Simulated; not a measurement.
Input

```
crystal:
  lattice:
    - [4.0492948143, 0.0, 4.0026554726]
    - [4.0492948143, 0.0, -4.0026554726]
    - [2.0246474071, 8.2028577816, 0.0]
  atoms:
    - { symbol: Gd, position: [0.8220264676, 0.0720264676, 0.2118941297], spin: 7.65 }
    - { symbol: Gd, position: [0.3220264676, 0.5720264676, 0.2118941297], spin: 7.65 }
    - { symbol: Gd, position: [0.1779735324, 0.9279735324, 0.7881058703], spin: 7.65 }
    - { symbol: Gd, position: [0.6779735324, 0.4279735324, 0.7881058703], spin: 7.65 }
    - { symbol: Ni, position: [0.7145363716, 0.9645363716, 0.6418545137] }
    - { symbol: Ni, position: [0.2145363716, 0.4645363716, 0.6418545137] }
    - { symbol: Ni, position: [0.2854636284, 0.0354636284, 0.3581454863] }
    - { symbol: Ni, position: [0.7854636284, 0.5354636284, 0.3581454863] }
    - { symbol: Si, position: [0.6451551751, 0.8951551751, 0.9193792996] }
    - { symbol: Si, position: [0.1451551751, 0.3951551751, 0.9193792996] }
    - { symbol: Si, position: [0.3548448249, 0.1048448249, 0.0806207004] }
    - { symbol: Si, position: [0.8548448249, 0.6048448249, 0.0806207004] }
    - { symbol: Si, position: [0.4998246961, 0.7498246961, 0.5007012157] }
    - { symbol: Si, position: [0.9998246961, 0.2498246961, 0.5007012157] }
    - { symbol: Si, position: [0.5001753039, 0.2501753039, 0.4992987843] }
    - { symbol: Si, position: [0.0001753039, 0.7501753039, 0.4992987843] }
basis:
  ecutwfc: 420
  xc_grid: 2
kpoints:
  mp_grid: { grid: [4, 4, 3], shift: [0.5, 0.5, 0.0] }
hamiltonian:
  xc: pbe
scf:
  occupations: { method: gaussian, width: 0.05 }
  lower_state_search: "off"
output:
  forces: true
  stress: true
  eigenvalues: true
  populations: true
  hubbard: { sites: [{ species: Gd, l: f }] }
  write_density: true
  write_potential: true
  elf: true
  volumetric_format: npy
magnetization:
  spin_polarized: true
```

Run with:

```sh
dft run input.yaml --threads 8 --pin off --max-ram 14336MiB --backend cpu --events-out ev --progress --plain --runs-dir out
```

Space group Cmcm; a structure from a database of computed crystals, not necessarily the ambient phase; spin-polarised.

All numbers below come from an electronic-structure code, DFT PBE, scalar-relativistic, plane waves, PAW.

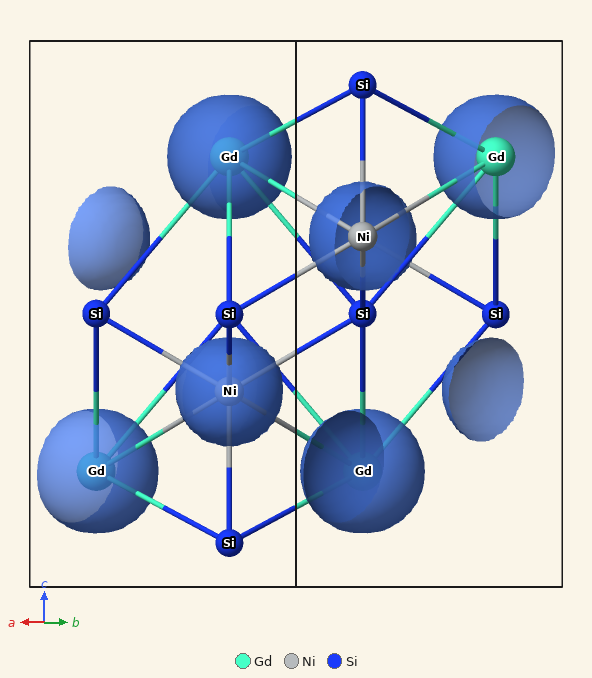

GdSi$_{2}$Ni. Isosurface of the valence pseudo-density at 1 e/Å³ (blue), seen along [110]. Sticks mark near contacts.

Core electrons are frozen (PAW), and the valence fields are smoothed inside the atomic spheres.

**Which contacts does the surface bridge?**

At this value the density breaks into separate islands; it holds about 65 % of the electrons treated as valence (semicore included). It bridges none of the near contacts. It is pinched off along the sampled Si–Ni (2.28 Å), Si–Si (2.40 Å), Gd–Si (3.04 Å) and Gd–Ni (3.09 Å) contacts. On the grid the lowest density along these lines, outside the cores, is 0.5 e/Å³ (Si–Ni, 2.28 Å), 0.45 e/Å³ (Si–Si, 2.40 Å), 0.18 e/Å³ (Gd–Si, 3.04 Å) and 0.17 e/Å³ (Gd–Ni, 3.09 Å).

**Metal or insulator at this level of theory?**

It has no gap at the Fermi level in this calculation.

Time and hardware: the PBE single point behind this (16 atoms in its input) took 22 s (wall time) on 8 threads of Arm Neoverse V1, with a peak memory of 2 GiB. The host was shared, so the time is rough. The program was a development build.
